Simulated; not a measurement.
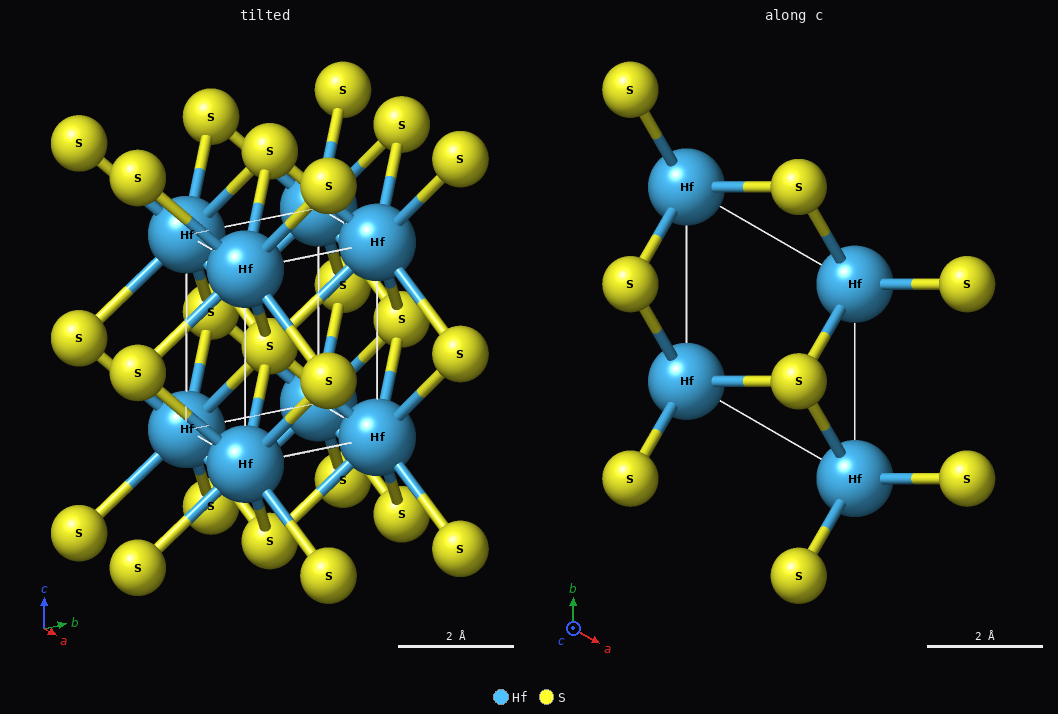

View slightly off an axis and along the c axis, drawn as a ball-and-stick model. The lines enclose the conventional unit cell; boundary atoms appear with their images. A few atoms beyond the faces are included. Cell: a = 3.40 Å, b = 3.40 Å, c = 3.45 Å, α = 90.00°, β = 90.00°, γ = 120.00°.

It goes back to a structure listed in the Materials Project. Earlier steps of the study may have refined or changed the cell and positions. A calculation with the program used it as input.

In words:

Answer. The material is HfS. Its lattice is primitive hexagonal, its space group P-6m2 (No. 187). The structure is of the kind named tungsten carbide (WC) type. With Z = 1, the cell contains 1 Hf, 1 S. The Hf atoms are each bonded to six S in a trigonal prismatic arrangement at about 2.6 Å. S bonds to six Hf in a trigonal prismatic arrangement at about 2.6 Å. Some metal-metal contacts may not be counted. The bonds build a three-dimensional framework.

Method used: DFT r2SCAN, scalar-relativistic, plane waves, PAW. It ran with plane-wave cutoff 500 eV, a 12×12×12 k-point grid, Gaussian smearing of 0.1 eV, no spin polarisation.

Predict the gap.

Answer. No gap: in this calculation bands cross the Fermi level.

How charged are the atoms, by the Bader scheme?

Answer. Hf +1.43 e; S -1.43 e.

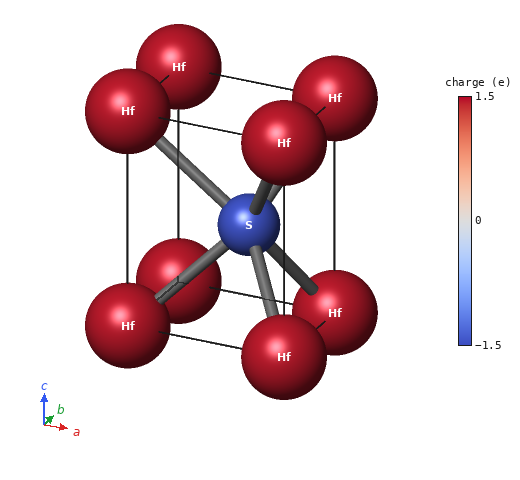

The atoms coloured by those charges. The run's cell of 2 atoms is drawn.

Can this geometry be taken as optimised?

Answer. No. All forces vanish to within 0.01 eV/Å. The pressure is -1.3 GPa, so the cell would contract.

Timing: the r2SCAN single point behind this (2 atoms in its input) took 33 s of wall time on one thread of Intel Xeon 6975P-C (Granite Rapids), with a peak memory of 0.56 GiB. Command: `dft run input.yaml --threads 1 --pin off --max-ram 2560MiB --backend cpu --events-out ev --progress --plain --runs-dir out`. The host was shared, so the time is rough. The program was a development build.
